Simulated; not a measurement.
# CoO (Fm-3m): notebook

The runs below take CoO through single point, with PBE.

All numbers are computed with an electronic-structure code; they aren't measurements. Logs are shortened: lines on timing, memory, paths and dates and some standing lists are left out, and cuts for length are marked.

## (1) The crystal as given

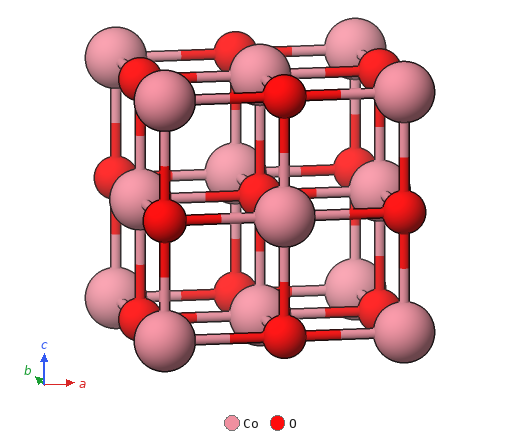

The structure, seen slightly off an axis (cobalt pink, oxygen red).

## (2) Single point, PBE, collinear spin, ferromagnetic start

input.yaml reads:

```yaml
crystal:
  lattice:
    - [0.0, 2.1315, 2.1315]
    - [2.1315, 0.0, 2.1315]
    - [2.1315, 2.1315, 0.0]
  atoms:
    - { symbol: Co, position: [0.0, 0.0, 0.0], spin: 0.5 }
    - { symbol: O, position: [0.5, 0.5, 0.5] }
hamiltonian:
  xc: pbe
  pseudopotentials: { kind: paw }
magnetization:
  spin_polarized: true
  initial_magnetization: 0.5
  spin_locking: { lock_magnetization: hard }
kpoints:
  mp_grid: { grid: [9, 9, 9] }
scf:
  occupations: { method: fermi_dirac, width: 0.05 }
  lower_state_search: "off"
output:
  forces: true
  stress: true
  eigenvalues: true
```

Potentials or basis: built-in PAW.

On the command line:

```sh
$ dft run input.yaml --threads 2 --pin off --max-ram 5632MiB --backend cpu --events-out ev --progress --plain --runs-dir out
```

The program printed:

```text
Warning: output.stress: scf.convergence.dr2_threshold = 1e-7 eV (the SCF's general default) is looser than the 2e-10 eV advised for a printed stress (1e-10 eV for each atom of the cell: 2). What an SCF threshold leaves in a stress goes as its square root, and in the free energy as the threshold itself, and one threshold admits the most on a small cell: of the crystals measured, under no hybrid functional and no lock of the moments, on runs that ended without the residual-converged pass, on stresses that held no estimate of that error, the worst erred by over 100 MPa in a component at 1e-7 eV an atom and by under 5 at 1e-10. Set scf.convergence.dr2_threshold to 2e-10 eV or tighter. The threshold is an SCF's pass mark: one that does not reach it within its budget of iterations ends unconverged, or closes short of it on a stop that the run arms, and scf.convergence.dr2_threshold's page says what that costs each kind of run
Warning: RAYON_NUM_THREADS=2 ignored (pool sized by the plan → 2); use --threads N
Engine: dft, x86_64-unknown-linux-gnu
Pseudopotentials: kind: paw
Pseudopotential: Co, paw, valence charge 17, recommended cutoff 420 eV (normal), Co.paw
Pseudopotential: O, paw, valence charge 6, recommended cutoff 420 eV (normal), O.paw
Functional definition: PBE
  parameter kappa = 0.804
  parameter beta = 0.06672455060314922
  exchange = pbe_x(kappa = kappa, mu = beta*pi^2/3)
  correlation = pbe_c(beta = beta)
Crystal: 2 atoms, lattice volume = 19.368 Å³
Basis set: ecut = 420 eV, 339 PW (Γ), exchange–correlation on 48×48×48 points (8 copies of the dense FFT grid, shifted against one another)
Bands: 16, of which v1, the nominal top of the filled ones, is band 12 counted from 1 (11 counted from 0)
Symmetry: 48 space group operations
Space group: Fm-3m (ITA 225), of the structure as read, at distance tolerance 2.7e-5 Å
Magnetic group: BNS 225.116 (UNI 1618), of the structure as read, at distance tolerance 2.7e-5 Å
k-points: 35 of 729
Non-local potential: Co, projectors of the file, l = 0: 3, l = 1: 2, l = 2: 3, l = 3: 1
Non-local potential: O, projectors of the file, l = 0: 2, l = 1: 2, l = 2: 1
PAW form: soft (Blöchl's): semilocal exchange-correlation on the pseudo side does not see the compensation charge
PAW one-centre angular grid: Co, 590 points (default); XC on 64 Gauss nodes
PAW one-centre angular grid: O, 110 points (default); XC on 64 Gauss nodes
Initial density: superposition of atomic densities (chi_scale 0.1, normalization cell, long waves kept (reshape's long-wave potential 0.00 eV rms))
Starting moments: Σ|m| = 0.5 μB on 1 of 2 sites
Initial wavefunctions: pseudopotential atomic-orbital guess
Functional: x = pbe(κ = 0.804, μ = 0.2195149727645171), c = pbe(β = 0.06672455060314922)
SCF iter   1: F=—  HF=-5696.121262 eV  |F-HF|=—  |Δ(HF+E_count)|=         —  Δρ=2.90e-1 (↑2.44e-1 ↓2.90e-1)  dr2=4.54e1  dr2_m=9.73e-2  M=0.500 μB ∫|m|=0.500 μB  β_m=0.30  ethr=3.10e-3  ⟨swp⟩=5.5  Hψ=4922  notcnv=0
preconditioner: auto → none  [metal: Δε(μ)=0.105 eV  Ē_g=12.130 eV  σ=0.050 eV  W_gap=0.42  n_scr=8 (ndim 8)  ℏωp=32.7 eV  f_vac=0.000  D(μ)=1.34/eV (n_scr^D=14)  sad-step TF]
SCF iter   2: F=—  HF=-5692.180869 eV  |F-HF|=—  |Δ(HF+E_count)|=    3.94e0  Δρ=1.05e-1 (↑8.83e-2 ↓1.05e-1)  dr2=2.65e0  dr2_m=1.66e-2  M=0.500 μB ∫|m|=0.501 μB  β_m=0.27  ethr=3.10e-3  ⟨swp⟩=3.0  Hψ=3130  notcnv=0  defer=9
SCF iter   3: F=—  HF=-5691.679145 eV  |F-HF|=—  |Δ(HF+E_count)|=   5.02e-1  Δρ=5.86e-2 (↑4.36e-2 ↓5.86e-2)  dr2=5.07e-1  dr2_m=1.33e-2  M=0.500 μB ∫|m|=0.501 μB  β_m=0.55  ethr=3.10e-3  ⟨swp⟩=2.2  Hψ=2281  notcnv=0  defer=1
SCF iter   4: F=—  HF=-5691.665822 eV  |F-HF|=—  |Δ(HF+E_count)|=   1.33e-2  Δρ=1.11e-2 (↑1.11e-2 ↓9.46e-3)  dr2=4.38e-2  dr2_m=3.48e-3  M=0.500 μB ∫|m|=0.514 μB  β_m=0.65  ethr=2.20e-3  ⟨swp⟩=2.1  Hψ=2793  notcnv=0  defer=1
SCF iter   5: F=—  HF=-5691.671100 eV  |F-HF|=—  |Δ(HF+E_count)|=   5.28e-3  Δρ=9.41e-3 (↑6.17e-3 ↓9.41e-3)  dr2=3.56e-2  dr2_m=1.40e-3  M=0.500 μB ∫|m|=0.531 μB  β_m=0.56  ethr=1.90e-4  ⟨swp⟩=2.0  Hψ=1883  notcnv=0  defer=1
SCF iter   6: F=—  HF=-5691.669703 eV  |F-HF|=—  |Δ(HF+E_count)|=   1.40e-3  Δρ=6.73e-3 (↑3.95e-3 ↓6.73e-3)  dr2=1.48e-2  dr2_m=9.57e-4  M=0.500 μB ∫|m|=0.540 μB  β_m=0.78  ethr=1.55e-4  ⟨swp⟩=2.0  Hψ=1868  notcnv=0  defer=1
SCF iter   7: F=—  HF=-5691.670254 eV  |F-HF|=—  |Δ(HF+E_count)|=   5.51e-4  Δρ=2.38e-3 (↑2.38e-3 ↓8.70e-4)  dr2=5.10e-4  dr2_m=3.30e-4  M=0.500 μB ∫|m|=0.563 μB  β_m=0.84  ethr=6.43e-5  ⟨swp⟩=2.1  Hψ=1650  notcnv=0  defer=1
SCF iter   8: F=—  HF=-5691.670532 eV  |F-HF|=—  |Δ(HF+E_count)|=   2.78e-4  Δρ=1.26e-3 (↑1.26e-3 ↓7.78e-4)  dr2=5.80e-4  dr2_m=1.29e-5  M=0.500 μB ∫|m|=0.575 μB  β_m=0.92  ethr=2.22e-6  ⟨swp⟩=2.5  Hψ=1882  notcnv=0  defer=1
SCF iter   9: F=—  HF=-5691.670461 eV  |F-HF|=—  |Δ(HF+E_count)|=   7.08e-5  Δρ=3.12e-4 (↑2.15e-4 ↓3.12e-4)  dr2=3.75e-5  dr2_m=6.95e-7  M=0.500 μB ∫|m|=0.578 μB  β_m=0.96  ethr=2.22e-6  ⟨swp⟩=1.1  Hψ=1155  notcnv=0  defer=1
SCF iter  10: F=—  HF=-5691.670466 eV  |F-HF|=—  |Δ(HF+E_count)|=   4.86e-6  Δρ=9.27e-6 (↑9.27e-6 ↓4.60e-6)  dr2=2.08e-8  dr2_m=3.47e-9  M=0.500 μB ∫|m|=0.577 μB  β_m=0.96  ethr=4.35e-10  ⟨swp⟩=4.9  Hψ=6170  notcnv=0
SCF iter  11: F=-5691.670466 eV  HF=-5691.670466 eV  |F-HF|=1.51e-9  |Δ(HF+E_count)|=   1.17e-9  Δρ=2.55e-6 (↑2.55e-6 ↓1.41e-6)  dr2=2.17e-9  dr2_m=1.02e-10  M=0.500 μB ∫|m|=0.577 μB  ethr=9.06e-11  ⟨swp⟩=2.0  Hψ=3462  notcnv=0
SCF 1 converged in 11 iterations: F = -5691.670466 eV  dr2 = 2.17e-9
SCF converged after 11 iterations
Stability checked in part: among states of this total moment the steps that led to this state did not find it unstable. No probe was made; neither looks for a lower state of another moment (fixed_total_moment; see scf.lower_state_search)
Magnetization: 0.5000 μB (11.7500 up, 11.2500 down)
Absolute magnetization: 0.5806 μB (∫|ρ↑−ρ↓|, with the PAW one-centre terms)
Spin contamination: 0.0577 ħ² per cell (⟨S²⟩ above its minimum at these occupations)
Per-site moments (μB) at R_I (Å): [(0.49806964694485656, 0.87924375), (-0.031917674082947524, 0.87924375)]
Free energy (F): -5691.670466 eV
Harris-Foulkes:  -5691.670466 eV  (|F-HF|=1.51e-9)
Internal energy: -5691.644013 eV  (E = F + TS)
E sigma→0 (E₀):  -5691.657240 eV
Entropy (-TS):   -0.026453 eV (-13.227 meV/atom)
Fermi energy:    13.646842 (↑ 13.441725, ↓ 13.851959) eV
--- Per-component energies (eV) ---
  E_band       = -299.898244
  E_kinetic    = 618.673253
  E_local      = -3445.386658  (includes V_loc(G=0)·N_el)
  E_nonlocal   = 514.752261
  E_hartree    = 1418.239493
  E_xc         = -228.430629
  E_vxc        = -293.552121  (∫ρ·V_xc dr)
  E_paw        = -1677.429199  (= ΣΔE_a)
  E_vpaw       = -530.869242  (= ΣTr[D̂ρ^β])
  E_aug_tail   = 0.002533  (compensation charges beyond the density's cutoff)
  E_ewald      = -2892.065066
  E_smearing   = -0.026453  (= −TS)
  E_closure    = 0.000000  (closes the sum)
  Σ components = -5691.670466   (vs F -5691.670466, Δ=0.00e0)
--- Forces (eV/Å), atoms counted from 1 ---
  atom   1  Co    -0.00000000     0.00000000    -0.00000000
  atom   2  O      0.00000000     0.00000000     0.00000000
  max |Σ_I F_I| component: 1.17e-29 eV/Å
--- Stress (GPa, compression-positive) ---
      -18.190345      -0.000000       0.000000
       -0.000000     -18.190345       0.000000
        0.000000      -0.000000     -18.190345
  P = ⅓ Tr σ = -18.1903 GPa (-181.903 kbar)
--- Band table (eV; the first three rows and the last of 70) ---
  k-point 0 ↑: bands = ["-81.2547", "-44.5597", "-44.5597", "-44.5597", "-6.6738", "10.3354", "10.3354", "10.3354", "12.1281", "12.1281", "12.1407", "12.1407", "12.1407", "14.8548", "30.5883", "32.1535"]
  k-point 1 ↑: bands = ["-81.2543", "-44.5645", "-44.5603", "-44.5603", "-6.5517", "9.4605", "9.8609", "9.8609", "12.2321", "12.2321", "12.3224", "12.6594", "12.6594", "15.6268", "28.6634", "31.6626"]
  k-point 2 ↑: bands = ["-81.2533", "-44.5767", "-44.5620", "-44.5620", "-6.2255", "7.9319", "9.1165", "9.1165", "12.4745", "12.4745", "12.6028", "13.5532", "13.5532", "17.1071", "26.1119", "30.0816"]
  k-point 34 ↓: bands = ["-80.6060", "-43.9579", "-43.9528", "-43.9431", "-5.4139", "7.2430", "7.7931", "8.2002", "12.8231", "13.1461", "13.5469", "13.9735", "14.7115", "22.1742", "23.5351", "24.0856"]
```

It took 0.45 s on 2 threads of AMD EPYC 9R45 (Zen 5), shared host; peak memory 0.3 GiB.

What came out:

* Free energy: -5691.6705 eV
* Pressure: -18.2 GPa
* Net moment: 0.50 μB per cell
* Absolute moment: 0.58 μB per cell
* Site moments: Co +0.50; O -0.03 μB

Caveat: the pressure holds a Pulay correction of +0.7 GPa for the finite cutoff; the total moment is fixed, so each spin has its own Fermi level; a cell with one magnetic atom can't hold antiferromagnetic order, which such compounds often take; the thresholds are loose for stress.

## (3) Single point, PBE, collinear spin, ferromagnetic start

Edit input.yaml of step 2 so:

```diff
@@ -6,3 +6,3 @@
   atoms:
-    - { symbol: Co, position: [0.0, 0.0, 0.0], spin: 0.5 }
+    - { symbol: Co, position: [0.0, 0.0, 0.0], spin: 1.0 }
     - { symbol: O, position: [0.5, 0.5, 0.5] }
@@ -13,3 +13,3 @@
   spin_polarized: true
-  initial_magnetization: 0.5
+  initial_magnetization: 1.0
   spin_locking: { lock_magnetization: hard }
```

Potentials or basis: built-in PAW.

On the command line:

```sh
$ dft run input.yaml --threads 2 --pin off --max-ram 5632MiB --backend cpu --events-out ev --progress --plain --runs-dir out
```

The program printed:

```text
Warning: output.stress: scf.convergence.dr2_threshold = 1e-7 eV (the SCF's general default) is looser than the 2e-10 eV advised for a printed stress (1e-10 eV for each atom of the cell: 2). What an SCF threshold leaves in a stress goes as its square root, and in the free energy as the threshold itself, and one threshold admits the most on a small cell: of the crystals measured, under no hybrid functional and no lock of the moments, on runs that ended without the residual-converged pass, on stresses that held no estimate of that error, the worst erred by over 100 MPa in a component at 1e-7 eV an atom and by under 5 at 1e-10. Set scf.convergence.dr2_threshold to 2e-10 eV or tighter. The threshold is an SCF's pass mark: one that does not reach it within its budget of iterations ends unconverged, or closes short of it on a stop that the run arms, and scf.convergence.dr2_threshold's page says what that costs each kind of run
Warning: RAYON_NUM_THREADS=2 ignored (pool sized by the plan → 2); use --threads N
[... 5 set-up lines as earlier in the session ...]
[... 61 lines left out ...]
  Σ components = -5691.790792   (vs F -5691.790792, Δ=0.00e0)
--- Forces (eV/Å), atoms counted from 1 ---
  atom   1  Co    -0.00000000     0.00000000    -0.00000000
  atom   2  O      0.00000000    -0.00000000    -0.00000000
  max |Σ_I F_I| component: 2.30e-29 eV/Å
--- Stress (GPa, compression-positive) ---
      -15.381399       0.000000       0.000000
        0.000000     -15.381399       0.000000
        0.000000       0.000000     -15.381399
  P = ⅓ Tr σ = -15.3814 GPa (-153.814 kbar)
--- Band table (eV; the first three rows and the last of 70) ---
  k-point 0 ↑: bands = ["-81.5783", "-44.8776", "-44.8776", "-44.8776", "-6.6228", "10.3991", "10.3991", "10.3991", "11.7146", "11.7146", "11.9612", "11.9612", "11.9612", "14.8321", "30.5943", "32.1088"]
  k-point 1 ↑: bands = ["-81.5779", "-44.8823", "-44.8782", "-44.8782", "-6.4996", "9.4967", "9.8395", "9.8395", "12.0136", "12.0136", "12.1590", "12.3669", "12.3669", "15.6144", "28.6344", "31.6086"]
  k-point 2 ↑: bands = ["-81.5769", "-44.8942", "-44.8798", "-44.8798", "-6.1708", "7.9505", "9.0516", "9.0516", "12.2636", "12.2636", "12.4439", "13.2878", "13.2878", "17.1022", "26.0735", "30.0138"]
  k-point 34 ↓: bands = ["-80.3325", "-43.6906", "-43.6854", "-43.6755", "-5.3453", "7.3029", "7.8508", "8.3038", "12.9353", "13.2696", "13.6736", "14.3825", "15.0974", "22.2671", "23.5875", "24.1322"]
```

It took 0.44 s on 2 threads of AMD EPYC 9R45 (Zen 5), shared host; peak memory 0.31 GiB.

What came out:

```yaml
Free_energy: -5691.7908 eV
Pressure: -15.4 GPa
Net_moment: 1.00 μB per cell
Absolute_moment: 1.08 μB per cell
Site_moments: Co +0.97; O -0.03 μB
```

Caveat: the pressure holds a Pulay correction of +0.7 GPa for the finite cutoff; the total moment is fixed, so each spin has its own Fermi level; a cell with one magnetic atom can't hold antiferromagnetic order, which such compounds often take; the thresholds are loose for stress.

## (4) Single point, PBE, collinear spin, ferromagnetic start

Edit input.yaml of step 3 so:

```diff
@@ -6,3 +6,3 @@
   atoms:
-    - { symbol: Co, position: [0.0, 0.0, 0.0], spin: 1.0 }
+    - { symbol: Co, position: [0.0, 0.0, 0.0], spin: 1.5 }
     - { symbol: O, position: [0.5, 0.5, 0.5] }
@@ -13,3 +13,3 @@
   spin_polarized: true
-  initial_magnetization: 1.0
+  initial_magnetization: 1.5
   spin_locking: { lock_magnetization: hard }
```

On the command line:

```sh
$ dft run input.yaml --threads 2 --pin off --max-ram 5632MiB --backend cpu --events-out ev --progress --plain --runs-dir out
```

Wall time 0.46 s (2 threads of AMD EPYC 9R45 (Zen 5), shared host); peak memory 0.31 GiB.

The run converged. Its results:

```
Free energy     : -5691.9021 eV
Pressure        : -12.5 GPa
Net moment      : 1.50 μB per cell
Absolute moment : 1.52 μB per cell
Site moments    : Co +1.41; O +0.01 μB
```

Caveat: the pressure holds a Pulay correction of +0.7 GPa for the finite cutoff; the total moment is fixed, so each spin has its own Fermi level; a cell with one magnetic atom can't hold antiferromagnetic order, which such compounds often take; the thresholds are loose for stress.

## (5) The runs side by side

```csv
fixed moment (μB),pressure (GPa),moment (μB)
0.5,-18.2,0.50
1.0,-15.4,1.00
1.5,-12.5,1.50
```

Alike in all rows: task single point; level PBE; potentials or basis built-in PAW; spin collinear, ferromagnetic start; cell as given; k mesh 9 × 9 × 9; cutoff (eV) 420; smearing fermi-dirac 0.05 eV.

Caveats: the total moment is fixed, so each spin has its own Fermi level; a cell with one magnetic atom can't hold antiferromagnetic order, which such compounds often take; the thresholds are loose for stress.

Absolute energies hang on the potentials; compare differences alone.
